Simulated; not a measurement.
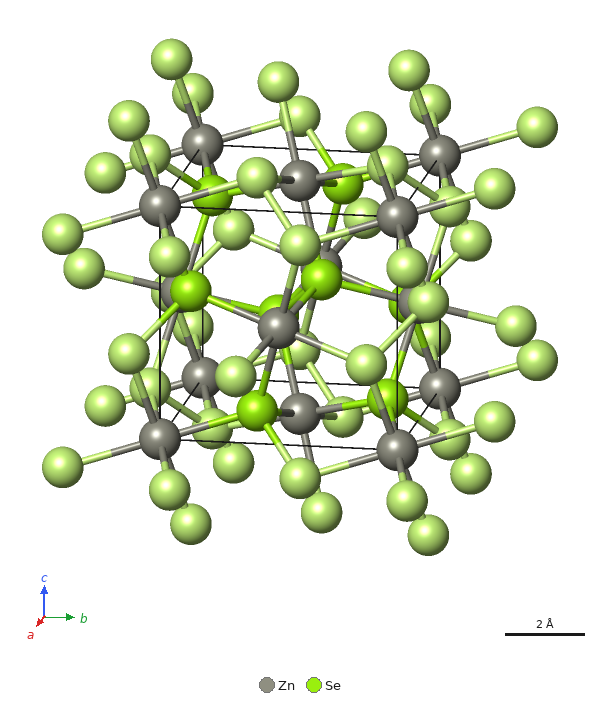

Fig. 1: The structure as given in the input (ball-and-stick view of the cell of the calculation, seen slightly off an axis; neighbours outside the cell are drawn fainter). An atom can appear more than once, as a periodic image. Near neighbours in the periodic cell (some may lie outside the picture): Zn has 6 Se at 2.59 Å; Se has 1 Se at 2.37 Å and 3 Zn at 2.59 Å.

# ZnSe2: phonon calculation (part 1 of 2)

- system: ZnSe2 (Pa-3, 12 atoms in the cell)
- method: DFT LDA, scalar-relativistic, plane waves, PAW, no spin polarisation

The structure derives from a Materials Project entry. It belongs to a series of runs on one base structure; here: phonon dispersion, density of states and thermodynamics.

Input file
```yaml
crystal:
  lattice:
    - [6.1726348124, 0.0, 0.0]
    - [0.0, 6.1726348124, 0.0]
    - [0.0, 0.0, 6.1726348124]
  atoms:
    - { symbol: Zn, position: [0.5, 0.5, 0.0] }
    - { symbol: Zn, position: [0.5, 0.0, 0.5] }
    - { symbol: Zn, position: [0.0, 0.5, 0.5] }
    - { symbol: Zn, position: [0.0, 0.0, 0.0] }
    - { symbol: Se, position: [0.1106348264, 0.8893651736, 0.3893651736] }
    - { symbol: Se, position: [0.8893651736, 0.3893651736, 0.1106348264] }
    - { symbol: Se, position: [0.3893651736, 0.1106348264, 0.8893651736] }
    - { symbol: Se, position: [0.6106348264, 0.6106348264, 0.6106348264] }
    - { symbol: Se, position: [0.8893651736, 0.1106348264, 0.6106348264] }
    - { symbol: Se, position: [0.1106348264, 0.6106348264, 0.8893651736] }
    - { symbol: Se, position: [0.6106348264, 0.8893651736, 0.1106348264] }
    - { symbol: Se, position: [0.3893651736, 0.3893651736, 0.3893651736] }
basis:
  ecutwfc: 420
kpoints:
  mp_grid: { grid: [6, 6, 6] }
hamiltonian:
  xc: lda
scf:
  occupations: { method: fixed }
output:
  eigenvalues: true
phonons:
  method: dfpt
  dielectric: true
  rigid_motions: translations
  qmesh: [2, 2, 2]
  temperatures: { t_max: 1000, t_step: 100 }
  qpath:
    path:
      - [[0.0, 0.0, 0.0], [0.0, 0.5, 0.0], [0.5, 0.5, 0.0], [0.0, 0.0, 0.0], [0.5, 0.5, 0.5], [0.0, 0.5, 0.0]]
      - [[0.5, 0.5, 0.5], [0.5, 0.5, 0.0], [0.5, 0.0, 0.0]]
    npoints: 8
```

Machine: 4 threads of Intel Xeon @ 2.50GHz (Skylake/Cascade Lake), 189 GiB of memory available, shared host.

Launched with:
```bash
dft run input.yaml --threads 4 --pin off --max-ram 12288MiB --backend cpu --events-out ev --progress --plain --runs-dir out
```

The program's output
```
Warning: phonons: the dynamical matrix that this run interpolates holds no multipole term above the dipole-dipole one, and a site of this crystal is no centre of inversion, so its interpolated transverse optical and acoustic branches and sound speeds can stay off near Gamma, and the density of states and the thermodynamics with them. What a run solves at a wave vector of phonons.qpoints, Gamma apart, where the deck admits one, is free of this, and under fd what a larger phonons.supercell samples
Engine: dft, x86_64-unknown-linux-gnu
Pseudopotentials: kind: paw
Pseudopotential: Zn, paw, valence charge 12, recommended cutoff 420 eV (normal), Zn.paw
Pseudopotential: Se, paw, valence charge 16, recommended cutoff 420 eV (normal), Se.paw
Functional definition: SPW92
  exchange = slater_x
  correlation = pw_c
Crystal: 12 atoms, lattice volume = 235.186 Å³
Basis set: ecut = 420 eV, 4625 PW (Γ), exchange–correlation on 96×96×96 points (8 copies of the dense FFT grid, shifted against one another)
Bands: 106, of which v1, the nominal top of the filled ones, is band 88 counted from 1 (87 counted from 0)
Symmetry: 24 space group operations
k-points: 112 of 216 (irreducible under 1 space group operation, time reversal used)
Non-local potential: Zn, projectors of the file, l = 0: 2, l = 1: 2, l = 2: 3, l = 3: 1
Non-local potential: Se, projectors of the file, l = 0: 2, l = 1: 2, l = 2: 3, l = 3: 1
PAW form: soft (Blöchl's): semilocal exchange-correlation on the pseudo side does not see the compensation charge
PAW frozen core: Zn, regenerated for the run's functional, and the local potential with it (the file was generated under x = pbe(κ = 0.804, μ = 0.2195149727645171), c = pbe(β = 0.06672455060314922))
PAW frozen core: Se, regenerated for the run's functional, and the local potential with it (the file was generated under x = pbe(κ = 0.804, μ = 0.2195149727645171), c = pbe(β = 0.06672455060314922))
PAW one-centre angular grid: Zn, 590 points (default); XC on 64 Gauss nodes
PAW one-centre angular grid: Se, 590 points (default); XC on 64 Gauss nodes
Initial density: superposition of atomic densities (neutral atoms: chi_scale 0, normalization atom), corrected by the library's trained network
Initial wavefunctions: pseudopotential atomic-orbital guess
Functional: x = slater, c = lda
SCF iter   1: F=—  HF=-56055.136095 eV  |F-HF|=—  |Δ(HF+E_count)|=         —  Δρ=4.88e-3  dr2=2.41e-2  ethr=1.77e-3  ⟨swp⟩=4.9  Hψ=42529  notcnv=0  defer=1728
preconditioner: auto → Resta (q_TF=auto, 2.600 Å⁻¹)  ε∞=5.7  [insulator: Δε(μ)=0.635 eV  Ē_g=10.984 eV  n_scr=80 (ndim 8)  ℏωp=23.7 eV  f_vac=0.001  ε∞_Penn≈5.7]
SCF iter   2: F=—  HF=-56055.129332 eV  |F-HF|=—  |Δ(HF+E_count)|=   6.76e-3  Δρ=2.47e-3  dr2=8.02e-3  ethr=1.37e-5  ⟨swp⟩=3.0  Hψ=23620  notcnv=0  defer=1772
SCF iter   3: F=—  HF=-56055.128514 eV  |F-HF|=—  |Δ(HF+E_count)|=   8.18e-4  Δρ=1.44e-3  dr2=2.06e-3  ethr=4.56e-6  ⟨swp⟩=2.0  Hψ=15382  notcnv=0  defer=1772
SCF iter   4: F=—  HF=-56055.127847 eV  |F-HF|=—  |Δ(HF+E_count)|=   6.67e-4  Δρ=2.42e-4  dr2=1.38e-4  ethr=1.17e-6  ⟨swp⟩=2.0  Hψ=15380  notcnv=0  defer=1766
SCF iter   5: F=—  HF=-56055.127822 eV  |F-HF|=—  |Δ(HF+E_count)|=   2.54e-5  Δρ=8.42e-5  dr2=1.28e-5  ethr=7.86e-8  ⟨swp⟩=2.0  Hψ=15138  notcnv=0  defer=1214
SCF iter   6: F=—  HF=-56055.127783 eV  |F-HF|=—  |Δ(HF+E_count)|=   3.90e-5  Δρ=1.30e-5  dr2=5.30e-7  ethr=7.28e-9  ⟨swp⟩=2.3  Hψ=15990  notcnv=0  defer=1214
SCF iter   7: F=—  HF=-56055.127783 eV  |F-HF|=—  |Δ(HF+E_count)|=   1.77e-8  Δρ=2.73e-6  dr2=1.24e-8  ethr=3.01e-10  ⟨swp⟩=2.0  Hψ=20514  notcnv=0  defer=1214
SCF iter   8: F=—  HF=-56055.127783 eV  |F-HF|=—  |Δ(HF+E_count)|=   1.34e-8  Δρ=4.91e-7  dr2=4.79e-10  ethr=7.03e-12  ⟨swp⟩=2.0  Hψ=20514  notcnv=0  defer=1214
SCF iter   9: F=-56055.127783 eV  HF=-56055.127783 eV  |F-HF|=7.28e-12  |Δ(HF+E_count)|=  4.29e-10  Δρ=1.01e-7  dr2=1.86e-11  ethr=1.00e-12  ⟨swp⟩=13.1  Hψ=78910  notcnv=0
SCF 1 converged in 9 iterations: F = -56055.127783 eV  dr2 = 1.86e-11
  greatest PAW one-centre occupation: 1.000 electrons in one spin orbital (limit 2), on the Se atom at site 10 (counted from 0), in its partial waves of l = 2
DFPT response loops at Γ: preconditioner auto → Resta (q_TF=auto, 2.600 Å⁻¹)  ε∞=9.6 (no band partly filled); β = 1.00, the filter's whole step (`scf.mixing.beta` (0.50) is not read by the response loops at its default; to damp them type it under 1.00, their step now; it binds the ground state too); Broyden in place of MSR1
── the response to a field inside a basis, on 10×10×10 k-points: an SCF that follows is theirs, and a resumed run solves both again ──
Bands: 89, of which v1, the nominal top of the filled ones, is band 88 counted from 1 (87 counted from 0)
k-points: 45 of 1000
Initial density: handed on by an earlier stage of this run
Initial wavefunctions: pseudopotential atomic-orbital guess (no wavefunctions were taken with the density)
Eigensolver: Dense (45 Hₖ)
SCF iter   1: F=—  HF=-56054.465468 eV  |F-HF|=—  |Δ(HF+E_count)|=         —  Δρ=6.32e-4  dr2=4.08e-4  ethr=1.00e-1
preconditioner: auto → Resta (q_TF=auto, 2.600 Å⁻¹)  ε∞=10.3  [insulator: Δε(μ)=0.750 eV  Ē_g=7.774 eV  n_scr=80 (ndim 8)  ℏωp=23.7 eV  f_vac=0.000  ε∞_Penn≈10.3]
SCF iter   2: F=—  HF=-56054.464920 eV  |F-HF|=—  |Δ(HF+E_count)|=   5.48e-4  Δρ=4.78e-4  dr2=3.51e-4  ethr=2.32e-7
SCF iter   3: F=—  HF=-56054.464907 eV  |F-HF|=—  |Δ(HF+E_count)|=   1.32e-5  Δρ=2.23e-4  dr2=9.09e-5  ethr=1.99e-7
SCF iter   4: F=—  HF=-56054.464889 eV  |F-HF|=—  |Δ(HF+E_count)|=   1.83e-5  Δρ=3.60e-5  dr2=2.92e-6  ethr=5.17e-8
SCF iter   5: F=—  HF=-56054.464889 eV  |F-HF|=—  |Δ(HF+E_count)|=   5.67e-7  Δρ=1.37e-5  dr2=4.97e-7  ethr=1.66e-9
SCF iter   6: F=-56054.464889 eV  HF=-56054.464889 eV  |F-HF|=1.57e-9  |Δ(HF+E_count)|=   3.42e-7  Δρ=3.76e-6  dr2=4.09e-8  ethr=2.83e-10
SCF 1 converged in 6 iterations: F = -56054.464889 eV  dr2 = 4.09e-8
  greatest PAW one-centre occupation: 1.000 electrons in one spin orbital (limit 2), on the Se atom at site 11 (counted from 0), in its partial waves of l = 2
DFPT response loops at Γ: preconditioner auto → Resta (q_TF=auto, 2.600 Å⁻¹)  ε∞=9.0 (no band partly filled); β = 1.00, the filter's whole step (`scf.mixing.beta` (0.50) is not read by the response loops at its default; to damp them type it under 1.00, their step now; it binds the ground state too); Broyden in place of MSR1
WARN: field response: ε∞ stands inside a basis, on 10×10×10 points; the force constants stand on the 6×6×6 k-mesh, whose period is 11.23 times the interband length at k = (0.0000, 0.0000, 0.3333), direct gap 1.000 eV, under 14: take them and everything formed from them as unconverged, and compare with a denser kpoints.mp_grid
NSCF: frozen V_eff on 24 k-points
NSCF: frozen V_eff on 224 k-points
DFPT response loops at q = (0, 0, -0.5) (fractional): preconditioner auto → Resta (q_TF=auto, 2.600 Å⁻¹)  ε∞=9.6 (no band partly filled); β = 1.00, the filter's whole step (`scf.mixing.beta` (0.50) is not read by the response loops at its default; to damp them type it under 1.00, their step now; it binds the ground state too); Broyden in place of MSR1
NSCF: frozen V_eff on 224 k-points
DFPT response loops at q = (0, -0.5, -0.5) (fractional): mixed as the last ones told, above
NSCF: frozen V_eff on 224 k-points
DFPT response loops at q = (-0.5, -0.5, -0.5) (fractional): mixed as the last ones told, above
SCF converged after 9 iterations
Free energy (F): -56055.127783 eV
Harris-Foulkes:  -56055.127783 eV  (|F-HF|=7.28e-12)
Internal energy: -56055.127783 eV  (E = F + TS)
E sigma→0 (E₀):  -56055.127783 eV
Fermi energy:    10.150789 eV
--- Per-component energies (eV) ---
  E_band       = -2740.883977
  E_kinetic    = 1484.718470
  E_local      = -24448.162082  (includes V_loc(G=0)·N_el)
  E_nonlocal   = -2235.551672
  E_hartree    = 11681.378531
  E_xc         = -1373.214459
  E_vxc        = -1005.340612  (∫ρ·V_xc dr)
  E_paw        = -21649.095844  (= ΣΔE_a)
  E_vpaw       = 100.701198  (= ΣTr[D̂ρ^β])
  E_aug_tail   = -0.006581  (compensation charges beyond the density's cutoff)
  E_ewald      = -19539.161608
  E_core_change = 23.967463  (= ΣΔE_core)
  E_smearing   = -0.000000  (= −TS)
  E_closure    = 0.000000  (closes the sum)
  Σ components = -56055.127783   (vs F -56055.127783, Δ=0.00e0)
--- Band table (eV; the first three rows and the last of 112) ---
  k-point 0: bands = ["-38.4335", "-38.4335", "-38.4335", "-38.4330", "-38.3510", "-38.3503", "-38.3503", "-38.3503", "-38.3412", "-38.3412", "-38.3412", "-38.3407", "-38.3407", "-38.3404", "-38.3404", "-38.3404", "-38.3158", "-38.3158", "-38.3158", "-38.3158", "-38.3158", "-38.3156", "-38.3156", "-38.3156", "-38.1572", "-38.1572", "-38.1572", "-38.1568", "-38.1568", "-38.1568", "-38.1564", "-38.1564", "-38.1547", "-38.1547", "-38.1547", "-38.1543", "-38.1543", "-38.1541", "-38.1541", "-38.1541", "-5.7738", "-4.5133", "-4.5133", "-4.5133", "-2.3431", "-2.3431", "-2.3431", "-1.6630", "2.5699", "2.5699", "2.5699", "2.7166", "2.7166", "2.7166", "2.7275", "2.7275", "2.9609", "2.9609", "2.9609", "3.0150", "3.0150", "3.0265", "3.0265", "3.0265", "3.0360", "3.0894", "3.0894", "3.0894", "4.4672", "4.4672", "4.4672", "4.6504", "4.6504", "4.6504", "5.0394", "5.4120", "5.4120", "5.6448", "5.6448", "5.6448", "7.1616", "7.1616", "7.1616", "9.3004", "9.3004", "9.3004", "10.1508", "10.1508", "10.8580", "11.6721", "12.2833", "12.2833", "12.2833", "14.7244", "14.7244", "14.7244", "14.8441", "14.8441", "14.8441", "16.0997", "16.6111", "16.6111", "16.6111", "16.7285", "16.7285", "16.7285"]
  k-point 1: bands = ["-38.4335", "-38.4335", "-38.4334", "-38.4330", "-38.3510", "-38.3504", "-38.3503", "-38.3503", "-38.3412", "-38.3412", "-38.3412", "-38.3407", "-38.3407", "-38.3404", "-38.3404", "-38.3404", "-38.3158", "-38.3158", "-38.3158", "-38.3158", "-38.3158", "-38.3156", "-38.3156", "-38.3156", "-38.1572", "-38.1572", "-38.1571", "-38.1568", "-38.1568", "-38.1568", "-38.1564", "-38.1564", "-38.1547", "-38.1547", "-38.1547", "-38.1544", "-38.1543", "-38.1541", "-38.1541", "-38.1541", "-5.7072", "-4.6247", "-4.5026", "-4.5019", "-2.3324", "-2.3275", "-2.3202", "-1.7374", "2.5851", "2.6000", "2.6199", "2.7262", "2.7276", "2.7333", "2.7334", "2.7354", "2.9500", "2.9545", "2.9553", "3.0046", "3.0104", "3.0140", "3.0168", "3.0245", "3.0273", "3.0464", "3.0792", "3.0803", "3.9503", "4.1851", "4.2494", "4.5283", "4.9141", "5.0217", "5.0848", "5.2435", "5.6548", "5.7891", "6.0266", "6.2638", "6.9168", "7.2122", "7.3831", "9.1278", "9.3245", "9.4807", "9.5364", "10.1360", "11.0773", "11.2320", "12.0500", "12.1385", "12.6551", "14.1317", "14.3096", "14.7297", "14.8772", "15.0385", "15.3913", "15.5989", "15.7656", "16.4190", "16.5168", "16.6159", "16.9992", "17.1109"]
```

Cost: the LDA phonon run behind this took 65 min (wall time) on 4 threads of Intel Xeon at 2.5 GHz (Skylake/Cascade Lake). The machine was shared, so the time is rough. The program was a development build.
